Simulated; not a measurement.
Consider LaCu.

Space group Pnma. The cell comes from a database of computed structures, not from a measurement.

Input file:

```
crystal:
  lattice:
    - [7.57557131, 0.0, 0.0]
    - [0.0, 4.62182087, 0.0]
    - [0.0, 0.0, 5.62165291]
  atoms:
    - { symbol: La, position: [0.67608204, 0.25, 0.39430231] }
    - { symbol: La, position: [0.17608204, 0.25, 0.10569769] }
    - { symbol: La, position: [0.32391796, 0.75, 0.60569769] }
    - { symbol: La, position: [0.82391796, 0.75, 0.89430231] }
    - { symbol: Cu, position: [0.53200944, 0.25, 0.89601544] }
    - { symbol: Cu, position: [0.03200944, 0.25, 0.60398456] }
    - { symbol: Cu, position: [0.46799056, 0.75, 0.10398456] }
    - { symbol: Cu, position: [0.96799056, 0.75, 0.39601544] }
basis:
  ecutwfc: 500
  fft_grid_basis: typed
kpoints:
  mp_grid: { grid: [6, 8, 6] }
hamiltonian:
  xc: pbe
  pseudopotentials: { kind: paw }
scf:
  occupations: { method: gaussian, width: 0.05 }
output:
  forces: true
  stress: true
  eigenvalues: true
  bader: true
  write_density: true
  volumetric_format: npy
  elf: true
```

Run with:

```sh
dft run input.yaml --threads 2 --pin off --max-ram 4096MiB --backend cpu --events-out ev --progress --plain --runs-dir out
```

The picture shows the conventional cell (a = 7.58 Å, b = 4.62 Å, c = 5.62 Å, α = 90.00°, β = 90.00°, γ = 90.00°).

Computed with DFT PBE, scalar-relativistic, plane waves, PAW.

What will a map of ρ − Σ ρ(atoms) show?

Cu–Cu (2.63 Å): Δρ is +0.05 e/Å³ at the midpoint.
- Cu–La (2.94 Å): Δρ is +0.02 e/Å³ at the midpoint.
- Over the whole cell, outside the masked cores, the largest gain, 0.05 e/Å³, lies 1.3 Å from a copper nucleus, and the largest loss, 0.02 e/Å³, lies 1.9 Å from a lanthanum nucleus and 2.5 Å from a copper one.
- In all about 0.22 e an atom is rearranged against the free atoms.
- Bader charges: La +0.99 and Cu −0.99 e. Among metals such charges hang on how the charge between the atoms is shared out.

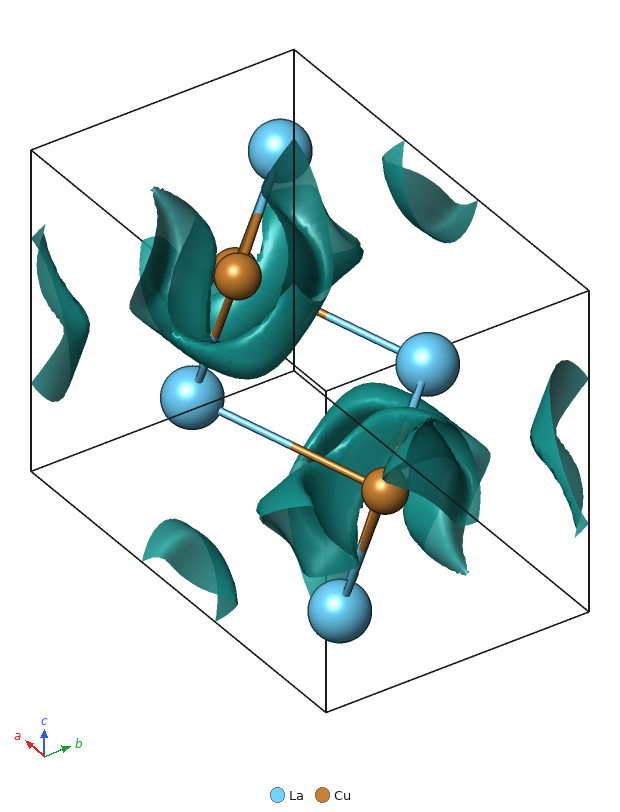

Computed deformation density: teal surfaces at +0.03, none at −0.03 e/Å³, in the conventional cell seen at an oblique angle (the regions close to the nuclei are left out).

Cores are masked to 1.0 Å (La) and 0.9 Å (Cu).

In a PAW calculation such maps are meaningful between the atoms, not at the nuclei.

Cost: the run behind this (8 atoms in its input) needed 2.8 min of wall time on 2 threads of Arm Neoverse N1, with a peak memory of 1.2 GiB. The host was shared, so the time is rough. The program was a development build.
